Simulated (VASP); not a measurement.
# GaPt: geometry relaxation (part 3 of 4)

GaPt (P2₁3, 8 atoms in the cell); Kohn-Sham DFT of a periodic cell, PBEsol, VASP PAW PBE potentials, recommended, no spin polarisation (VASP 6.6.1); cutoff 700 eV, 8×8×8 k-mesh, Gaussian smearing of 0.1 eV. The structure derives from a Materials Project entry.

Geometry of the input (Å; fractional positions):
```
4.9219  0.0000  0.0000
0.0000  4.9219  0.0000
0.0000  0.0000  4.9219
Ga 0.0930  0.0930  0.0930
Ga 0.4070  0.9070  0.5930
Ga 0.9070  0.5930  0.4070
Ga 0.5930  0.4070  0.9070
Pt 0.3994  0.3994  0.3994
Pt 0.1006  0.6006  0.8994
Pt 0.6006  0.8994  0.1006
Pt 0.8994  0.1006  0.6006
```

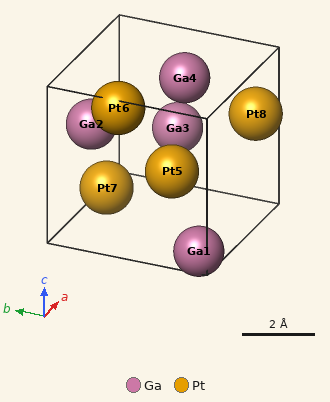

Figure 1. The geometry at step 3 of the log (spheres-only view of the cell of the calculation, seen at an oblique angle; atoms are numbered from 1 in the order of the input).

**Parts of OUTCAR, continued**
```
--------------------------------------- Ionic step       11  -------------------------------------------

 number of electron      91.9999992 magnetization

 Free energy of the ion-electron system (eV)
  ---------------------------------------------------
  ext. energy  EPLUGINS =         0.00000000
  ---------------------------------------------------
  free energy    TOTEN  =       -46.54766041 eV

  energy without entropy =      -46.53849528  energy(sigma->0) =      -46.54307784

 E-fermi :   9.6454     XC(G=0): -13.0964     alpha+bet :-15.9402

 val. band max:        9.6141285917   @ k =   0.3750   0.3750   0.0000
 cond. band min:       9.6537069548   @ k =   0.5000   0.3750   0.0000
 fundamental gap:      0.0395783631
 Fermi energy:         9.6454401117

 k-point     1 :       0.0000    0.0000    0.0000
  band No.  band energies     occupation
      1      -5.3262      2.00000
      2      -5.3262      2.00000
      3      -5.3262      2.00000
      4      -5.3094      2.00000
      5      -5.3094      2.00000
      6      -5.3094      2.00000
      7      -5.2501      2.00000
      8      -5.2501      2.00000
      9      -5.2501      2.00000
     10      -5.2363      2.00000
     11      -5.2145      2.00000
     12      -5.2145      2.00000
     13      -5.1849      2.00000
     14      -5.1849      2.00000
     15      -5.1849      2.00000
     16      -5.1277      2.00000
     17      -5.1277      2.00000
     18      -5.1277      2.00000
     19      -5.1145      2.00000
     20      -5.1145      2.00000
     21      -2.3001      2.00000
     22       2.1093      2.00000
     23       2.1093      2.00000
     24       2.1093      2.00000
     25       4.2351      2.00000
     26       4.2351      2.00000
     27       4.2351      2.00000
     28       4.8749      2.00000
     29       4.8749      2.00000
     30       4.8749      2.00000
     31       4.9329      2.00000
     32       5.5334      2.00000
     33       5.5334      2.00000
     34       5.5334      2.00000
     35       5.6115      2.00000
     36       5.6115      2.00000
     37       6.6652      2.00000
     38       6.6652      2.00000
     39       6.6652      2.00000
     40       7.7489      2.00000
     41       7.7489      2.00000
     42       8.1772      2.00000
     43       8.1772      2.00000
     44       8.1772      2.00000
     45       9.4597      1.99137
     46       9.4597      1.99137
     47       9.4597      1.99137
     48      12.9078      0.00000
     49      12.9078      0.00000
     50      12.9078      0.00000
     51      14.1388      0.00000
     52      14.1388      0.00000
     53      14.2712      0.00000
     54      14.6137      0.00000
     55      14.6137      0.00000

 k-point     2 :       0.1250    0.0000    0.0000
  band No.  band energies     occupation
      1      -5.3345      2.00000
      2      -5.3307      2.00000
      3      -5.3223      2.00000
      4      -5.3122      2.00000
      5      -5.3099      2.00000
      6      -5.2976      2.00000
      7      -5.2613      2.00000
      8      -5.2456      2.00000
      9      -5.2409      2.00000
     10      -5.2265      2.00000
     11      -5.2224      2.00000
     12      -5.2183      2.00000
     13      -5.1913      2.00000
     14      -5.1868      2.00000
     15      -5.1818      2.00000
     16      -5.1433      2.00000
     17      -5.1313      2.00000
     18      -5.1189      2.00000
     19      -5.1104      2.00000
     20      -5.1088      2.00000
     21      -2.1862      2.00000
     22       1.7266      2.00000
     23       2.1371      2.00000
     24       2.3416      2.00000
     25       3.9919      2.00000
     26       4.2275      2.00000
     27       4.4081      2.00000
     28       4.6800      2.00000
     29       4.7541      2.00000
     30       5.1395      2.00000
     31       5.1930      2.00000
     32       5.2552      2.00000
     33       5.2979      2.00000
     34       5.5652      2.00000
     35       5.7302      2.00000
     36       5.8708      2.00000
     37       6.5150      2.00000
     38       6.6807      2.00000
     39       6.8697      2.00000
     40       7.6879      2.00000
     41       7.7476      2.00000
     42       7.7612      2.00000
     43       8.0906      2.00000
     44       8.5449      2.00000
     45       9.1832      2.00000
     46       9.3838      1.99978
     47      10.2392      0.00000
     48      12.2785      0.00000
     49      12.5769      0.00000
     50      13.0115      0.00000
     51      13.3565      0.00000
     52      13.8041      0.00000
     53      14.0468      0.00000
     54      14.2790      0.00000
     55      14.8186      0.00000

 k-point     3 :       0.2500    0.0000    0.0000
  band No.  band energies     occupation
      1      -5.3451      2.00000
      2      -5.3345      2.00000
      3      -5.3209      2.00000
      4      -5.3139      2.00000
      5      -5.3069      2.00000
      6      -5.2809      2.00000
      7      -5.2701      2.00000
      8      -5.2506      2.00000
      9      -5.2350      2.00000
     10      -5.2282      2.00000
     11      -5.2251      2.00000
     12      -5.2088      2.00000
     13      -5.1984      2.00000
     14      -5.1929      2.00000
     15      -5.1805      2.00000
     16      -5.1546      2.00000
     17      -5.1392      2.00000
     18      -5.1302      2.00000
     19      -5.0982      2.00000
     20      -5.0954      2.00000
     21      -1.8476      2.00000
     22       1.0925      2.00000
     23       2.2144      2.00000
     24       2.4941      2.00000
     25       3.7291      2.00000
     26       4.1955      2.00000
     27       4.5833      2.00000
     28       4.6394      2.00000
     29       4.7158      2.00000
     30       5.0934      2.00000
     31       5.1175      2.00000
     32       5.3164      2.00000
     33       5.3598      2.00000
     34       5.6305      2.00000
     35       5.9570      2.00000
     36       6.1052      2.00000
     37       6.3988      2.00000
     38       6.7101      2.00000
     39       7.1431      2.00000
     40       7.4549      2.00000
     41       7.5570      2.00000
     42       7.5573      2.00000
     43       8.1299      2.00000
     44       8.3180      2.00000
     45       9.1581      2.00000
     46       9.3040      2.00000
     47      11.2818      0.00000
     48      11.7221      0.00000
     49      11.9275      0.00000
     50      12.4763      0.00000
     51      12.5173      0.00000
     52      13.7694      0.00000
     53      14.1656      0.00000
     54      14.4909      0.00000
     55      14.9072      0.00000

 k-point     4 :       0.3750    0.0000    0.0000
  band No.  band energies     occupation
      1      -5.3493      2.00000
      2      -5.3323      2.00000
      3      -5.3274      2.00000
      4      -5.3121      2.00000
      5      -5.3004      2.00000
      6      -5.2815      2.00000
      7      -5.2690      2.00000
      8      -5.2665      2.00000
      9      -5.2354      2.00000
     10      -5.2307      2.00000
     11      -5.2150      2.00000
     12      -5.2013      2.00000
     13      -5.1996      2.00000
     14      -5.1989      2.00000
     15      -5.1758      2.00000
     16      -5.1594      2.00000
     17      -5.1505      2.00000
     18      -5.1441      2.00000
     19      -5.0887      2.00000
     20      -5.0861      2.00000
     21      -1.2980      2.00000
     22       0.2695      2.00000
     23       2.3268      2.00000
     24       2.5327      2.00000
     25       3.6563      2.00000
     26       4.0177      2.00000
     27       4.6425      2.00000
     28       4.7202      2.00000
     29       4.9790      2.00000
     30       5.0035      2.00000
     31       5.1149      2.00000
     32       5.1974      2.00000
     33       5.4206      2.00000
     34       5.8847      2.00000
     35       6.2447      2.00000
     36       6.2734      2.00000
     37       6.3005      2.00000
     38       6.7371      2.00000
     39       6.9755      2.00000
     40       7.3473      2.00000
     41       7.4240      2.00000
     42       7.4753      2.00000
     43       8.0118      2.00000
     44       8.3454      2.00000
     45       8.8581      2.00000
     46       9.3103      2.00000
     47      10.9064      0.00000
     48      11.3753      0.00000
     49      11.7015      0.00000
     50      11.8810      0.00000
     51      13.5154      0.00000
     52      13.9207      0.00000
     53      14.5658      0.00000
     54      14.8298      0.00000
     55      15.0978      0.00000

 k-point     5 :       0.5000    0.0000    0.0000
  band No.  band energies     occupation
      1      -5.3440      2.00000
      2      -5.3440      2.00000
      3      -5.3089      2.00000
      4      -5.3089      2.00000
      5      -5.3054      2.00000
      6      -5.3054      2.00000
      7      -5.2627      2.00000
      8      -5.2627      2.00000
      9      -5.2351      2.00000
     10      -5.2351      2.00000
     11      -5.2088      2.00000
     12      -5.2088      2.00000
     13      -5.1968      2.00000
     14      -5.1968      2.00000
     15      -5.1641      2.00000
     16      -5.1641      2.00000
     17      -5.1554      2.00000
     18      -5.1554      2.00000
     19      -5.0839      2.00000
     20      -5.0839      2.00000
     21      -0.5698      2.00000
     22      -0.5698      2.00000
     23       2.4511      2.00000
     24       2.4511      2.00000
     25       3.7886      2.00000
     26       3.7886      2.00000
     27       4.7871      2.00000
     28       4.7871      2.00000
     29       4.9388      2.00000
     30       4.9388      2.00000
     31       5.1680      2.00000
     32       5.1680      2.00000
     33       5.7315      2.00000
     34       5.7315      2.00000
     35       6.2624      2.00000
     36       6.2624      2.00000
     37       6.5344      2.00000
     38       6.5344      2.00000
     39       7.1049      2.00000
     40       7.1049      2.00000
     41       7.4146      2.00000
     42       7.4146      2.00000
     43       8.1935      2.00000
     44       8.1935      2.00000
     45       8.9885      2.00000
     46       8.9885      2.00000
     47      10.9625      0.00000
     48      10.9625      0.00000
     49      11.6471      0.00000
     50      11.6471      0.00000
     51      14.0435      0.00000
     52      14.0435      0.00000
     53      15.1226      0.00000
     54      15.1240      0.00000
     55      15.2420      0.00000

 [... the levels of 18 k-points are left out ...]

 k-point    24 :       0.3750    0.1250    0.1250
  band No.  band energies     occupation
      1      -5.3523      2.00000
      2      -5.3420      2.00000
      3      -5.3282      2.00000
      4      -5.3132      2.00000
      5      -5.2917      2.00000
      6      -5.2754      2.00000
      7      -5.2695      2.00000
      8      -5.2618      2.00000
      9      -5.2422      2.00000
     10      -5.2282      2.00000
     11      -5.2121      2.00000
     12      -5.2067      2.00000
     13      -5.2043      2.00000
     14      -5.1903      2.00000
     15      -5.1760      2.00000
     16      -5.1637      2.00000
     17      -5.1508      2.00000
     18      -5.1441      2.00000
     19      -5.0989      2.00000
     20      -5.0845      2.00000
     21      -1.0834      2.00000
     22       0.4499      2.00000
     23       2.1404      2.00000
     24       2.5411      2.00000
     25       3.4874      2.00000
     26       3.8293      2.00000
     27       4.4647      2.00000
     28       4.7410      2.00000
     29       4.8616      2.00000
     30       5.0689      2.00000
     31       5.1405      2.00000
     32       5.2727      2.00000
     33       5.5025      2.00000
     34       5.9270      2.00000
     35       6.0605      2.00000
     36       6.3009      2.00000
     37       6.4050      2.00000
     38       6.7296      2.00000
     39       6.9068      2.00000
     40       7.2254      2.00000
     41       7.3378      2.00000
     42       7.4732      2.00000
     43       8.0602      2.00000
     44       8.2362      2.00000
     45       8.8429      2.00000
     46       9.1269      2.00000
     47      11.0952      0.00000
     48      11.5691      0.00000
     49      11.9342      0.00000
     50      12.1847      0.00000
     51      13.0033      0.00000
     52      13.4148      0.00000
     53      14.1118      0.00000
     54      14.8004      0.00000
     55      15.2388      0.00000

 [... further k-points ...]

------------------------ aborting loop because EDIFF is reached ----------------------------------------

  FORCE on cell =-STRESS in cart. coord.  units (eV):
  Direction    XX          YY          ZZ          XY          YZ          ZX
  --------------------------------------------------------------------------------------
  -------------------------------------------------------------------------------------
  Total        0.0047669      0.0047669      0.0047669     -0.0000000      0.0000000      0.0000000
  in kB        0.0647721      0.0647721      0.0647721     -0.0000000      0.0000000      0.0000000
  external PRESSURE =       0.0647721 kB  Pullay stress =       0.0000000 kB

 VOLUME and BASIS-vectors are now :
 -----------------------------------------------------------------------------
  energy-cutoff  :      700.00
  volume of cell :      117.91
      direct lattice vectors                 reciprocal lattice vectors
     4.903648055 -0.000000000 -0.000000000     0.203929807  0.000000000  0.000000000
    -0.000000000  4.903648055  0.000000000     0.000000000  0.203929807  0.000000000
    -0.000000000 -0.000000000  4.903648055    -0.000000000 -0.000000000  0.203929807

 POSITION                                       TOTAL-FORCE (eV/Angst)
 -----------------------------------------------------------------------------------
      0.45682      0.45682      0.45682         0.000420      0.000420      0.000420
      1.99500      4.44683      2.90864        -0.000420     -0.000420      0.000420
      4.44683      2.90864      1.99500        -0.000420      0.000420     -0.000420
      2.90864      1.99500      4.44683         0.000420     -0.000420     -0.000420
      1.95343      1.95343      1.95343        -0.000927     -0.000927     -0.000927
      0.49840      2.95022      4.40525         0.000927      0.000927     -0.000927
      2.95022      4.40525      0.49840         0.000927     -0.000927      0.000927
      4.40525      0.49840      2.95022        -0.000927      0.000927      0.000927
 -----------------------------------------------------------------------------------
    total drift:                               -0.000000      0.000000      0.000000

  FREE ENERGIE OF THE ION-ELECTRON SYSTEM (eV)
  ---------------------------------------------------
  free  energy   TOTEN  =       -46.5476604052 eV

  energy  without entropy=      -46.5384952806  energy(sigma->0) =      -46.54307784

 reached required accuracy - stopping structural energy minimisation
```

**CONTCAR**
```
GaPt
   1.00000000000000
     4.9036480554738633   -0.0000000000000000   -0.0000000000000000
    -0.0000000000000000    4.9036480554738633    0.0000000000000000
    -0.0000000000000000   -0.0000000000000000    4.9036480554738633
  Ga              Pt
     4     4
Direct
     0.0931592824777044    0.0931592824777044    0.0931592824777044
     0.4068407175222956    0.9068407175222957    0.5931592824777043
     0.9068407175222957    0.5931592824777043    0.4068407175222956
     0.5931592824777043    0.4068407175222956    0.9068407175222957
     0.3983620225327979    0.3983620225327979    0.3983620225327979
     0.1016379774672020    0.6016379774672022    0.8983620225327978
     0.6016379774672022    0.8983620225327978    0.1016379774672020
     0.8983620225327978    0.1016379774672020    0.6016379774672022

  0.00000000E+00  0.00000000E+00  0.00000000E+00
  0.00000000E+00  0.00000000E+00  0.00000000E+00
  0.00000000E+00  0.00000000E+00  0.00000000E+00
  0.00000000E+00  0.00000000E+00  0.00000000E+00
  0.00000000E+00  0.00000000E+00  0.00000000E+00
  0.00000000E+00  0.00000000E+00  0.00000000E+00
  0.00000000E+00  0.00000000E+00  0.00000000E+00
  0.00000000E+00  0.00000000E+00  0.00000000E+00
```

**Trajectory as extended XYZ (Å, eV, eV/Å), 11 frames, from step=0 to step=10**
```
8
Lattice="4.9219 0.0000 0.0000 0.0000 4.9219 0.0000 0.0000 0.0000 4.9219" Properties=species:S:1:pos:R:3:forces:R:3 step=0 energy=-46.53735
Ga    0.4576    0.4576    0.4576    0.0001   0.0001   0.0001
Ga    2.0033    4.4642    2.9186   -0.0001  -0.0001   0.0001
Ga    4.4642    2.9186    2.0033   -0.0001   0.0001  -0.0001
Ga    2.9186    2.0033    4.4642    0.0001  -0.0001  -0.0001
Pt    1.9660    1.9660    1.9660   -0.0309  -0.0309  -0.0309
Pt    0.4950    2.9559    4.4269    0.0309   0.0309  -0.0309
Pt    2.9559    4.4269    0.4950    0.0309  -0.0309   0.0309
Pt    4.4269    0.4950    2.9559   -0.0309   0.0309   0.0309
8
Lattice="4.8726 -0.0000 0.0000 -0.0000 4.8726 -0.0000 0.0000 -0.0000 4.8726" Properties=species:S:1:pos:R:3:forces:R:3 step=1 energy=-46.52060
Ga    0.4530    0.4530    0.4530    0.0251   0.0251   0.0251
Ga    1.9833    4.4196    2.8894   -0.0251  -0.0251   0.0251
Ga    4.4196    2.8894    1.9833   -0.0251   0.0251  -0.0251
Ga    2.8894    1.9833    4.4196    0.0251  -0.0251  -0.0251
Pt    1.9448    1.9448    1.9448   -0.0001  -0.0001  -0.0001
Pt    0.4915    2.9278    4.3811    0.0001   0.0001  -0.0001
Pt    2.9278    4.3811    0.4915    0.0001  -0.0001   0.0001
Pt    4.3811    0.4915    2.9278   -0.0001   0.0001   0.0001
8
Lattice="4.9032 -0.0000 0.0000 -0.0000 4.9032 -0.0000 0.0000 -0.0000 4.9032" Properties=species:S:1:pos:R:3:forces:R:3 step=2 energy=-46.54700
Ga    0.4559    0.4559    0.4559    0.0091   0.0091   0.0091
Ga    1.9957    4.4473    2.9075   -0.0091  -0.0091   0.0091
Ga    4.4473    2.9075    1.9957   -0.0091   0.0091  -0.0091
Ga    2.9075    1.9957    4.4473    0.0091  -0.0091  -0.0091
Pt    1.9579    1.9579    1.9579   -0.0202  -0.0202  -0.0202
Pt    0.4936    2.9452    4.4095    0.0202   0.0202  -0.0202
Pt    2.9452    4.4095    0.4936    0.0202  -0.0202   0.0202
Pt    4.4095    0.4936    2.9452   -0.0202   0.0202   0.0202
8
Lattice="4.9028 -0.0000 0.0000 -0.0000 4.9028 -0.0000 0.0000 -0.0000 4.9028" Properties=species:S:1:pos:R:3:forces:R:3 step=3 energy=-46.54699
Ga    0.4559    0.4559    0.4559    0.0093   0.0093   0.0093
Ga    1.9955    4.4469    2.9073   -0.0093  -0.0093   0.0093
Ga    4.4469    2.9073    1.9955   -0.0093   0.0093  -0.0093
Ga    2.9073    1.9955    4.4469    0.0093  -0.0093  -0.0093
Pt    1.9578    1.9578    1.9578   -0.0198  -0.0198  -0.0198
Pt    0.4936    2.9450    4.4092    0.0198   0.0198  -0.0198
Pt    2.9450    4.4092    0.4936    0.0198  -0.0198   0.0198
Pt    4.4092    0.4936    2.9450   -0.0198   0.0198   0.0198
8
Lattice="4.9028 -0.0000 -0.0000 -0.0000 4.9028 0.0000 0.0000 -0.0000 4.9028" Properties=species:S:1:pos:R:3:forces:R:3 step=4 energy=-46.54722
Ga    0.4563    0.4563    0.4563    0.0055   0.0055   0.0055
Ga    1.9952    4.4466    2.9077   -0.0055  -0.0055   0.0055
Ga    4.4466    2.9077    1.9952   -0.0055   0.0055  -0.0055
Ga    2.9077    1.9952    4.4466    0.0055  -0.0055  -0.0055
Pt    1.9569    1.9569    1.9569   -0.0163  -0.0163  -0.0163
Pt    0.4945    2.9459    4.4083    0.0163   0.0163  -0.0163
Pt    2.9459    4.4083    0.4945    0.0163  -0.0163   0.0163
Pt    4.4083    0.4945    2.9459   -0.0163   0.0163   0.0163
8
Lattice="4.9029 -0.0000 -0.0000 -0.0000 4.9029 0.0000 0.0000 -0.0000 4.9029" Properties=species:S:1:pos:R:3:forces:R:3 step=5 energy=-46.54754
Ga    0.4572    0.4572    0.4572   -0.0036  -0.0036  -0.0036
Ga    1.9943    4.4457    2.9087    0.0036   0.0036  -0.0036
Ga    4.4457    2.9087    1.9943    0.0036  -0.0036   0.0036
Ga    2.9087    1.9943    4.4457   -0.0036   0.0036   0.0036
Pt    1.9549    1.9549    1.9549   -0.0076  -0.0076  -0.0076
Pt    0.4966    2.9481    4.4063    0.0076   0.0076  -0.0076
Pt    2.9481    4.4063    0.4966    0.0076  -0.0076   0.0076
Pt    4.4063    0.4966    2.9481   -0.0076   0.0076   0.0076
```

The PBEsol cell relaxation behind this (8 atoms in its input) took 29 min (wall time) on 4 MPI ranks of Intel Xeon Platinum 8375C (Ice Lake). Launch command: `mpirun -np 4 vasp_std > vasp.out`. The host was shared with other jobs.
